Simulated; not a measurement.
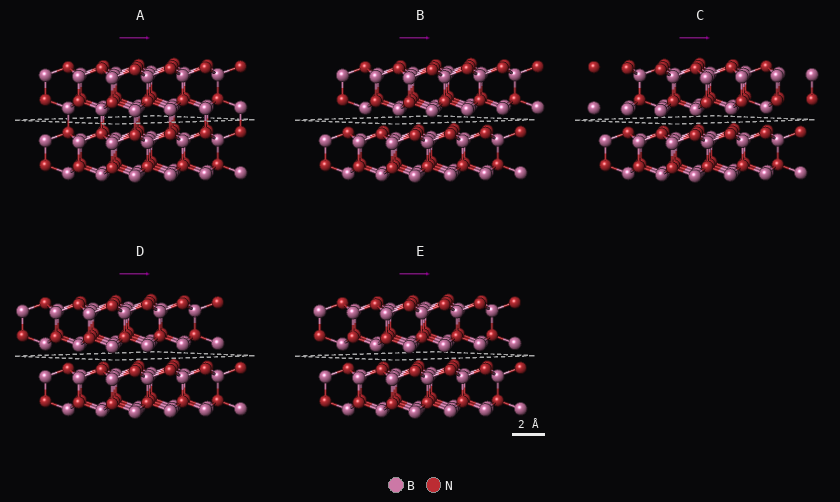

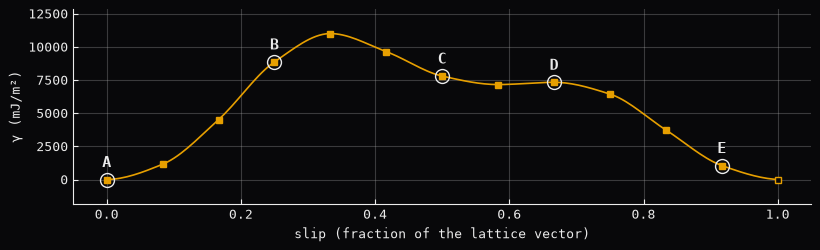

A scan of a crystal of BN (P6_3mc): the crystal above a cut along the (0 0 1) plane of the conventional cell (between a plane of N below and one of B above, 1.58 Å apart) is slid rigidly by fractions of an in-plane lattice vector 4.42 Å long (a generalised stacking fault). One cut stands in each cell, which starts 12.7 Å high; nothing is relaxed, and the dashed outline marks the cut, the arrow on top the direction of slip. The lettered frames are marked on the plot. Hollow markers are points alike by symmetry, not computed again. A ball-and-stick model of the layers on both sides of the cut, seen from the side, nearly along the cut plane.

Level of theory: DFT PBE, scalar-relativistic, plane waves, PAW. (plane-wave cutoff 420 eV; k-point mesh 10 × 10 × 2; occupations gaussian; smearing width 0.05 eV; no spin polarisation). Energies (free energies at the smearing named) are counted from the relaxed crystal.

**Read off the main features of the energy profile.**

The curve starts and ends at zero, since a full lattice vector restores the crystal. Its highest computed point is 11001 mJ/m² at slip 0.333, which the unstable stacking-fault energy of this rigid path equals or slightly exceeds. A local minimum shows at slip 0.583, which may mark a metastable fault. The path isn't symmetric about half-way. Relaxation across the fault would lower the values.

Time and hardware: 12 of the runs behind this (PBE single point; inputs of 12 atoms) took 3 to 13 s of wall time each (median 7.4 s), on 2 threads of Intel Xeon Platinum 8259CL (Skylake/Cascade Lake). Launch command: `dft run input.yaml --threads 2 --pin off --max-ram 5120MiB --backend cpu --events-out ev --progress --plain --runs-dir out`. The hosts were shared, so the times are rough. The program was a development build.
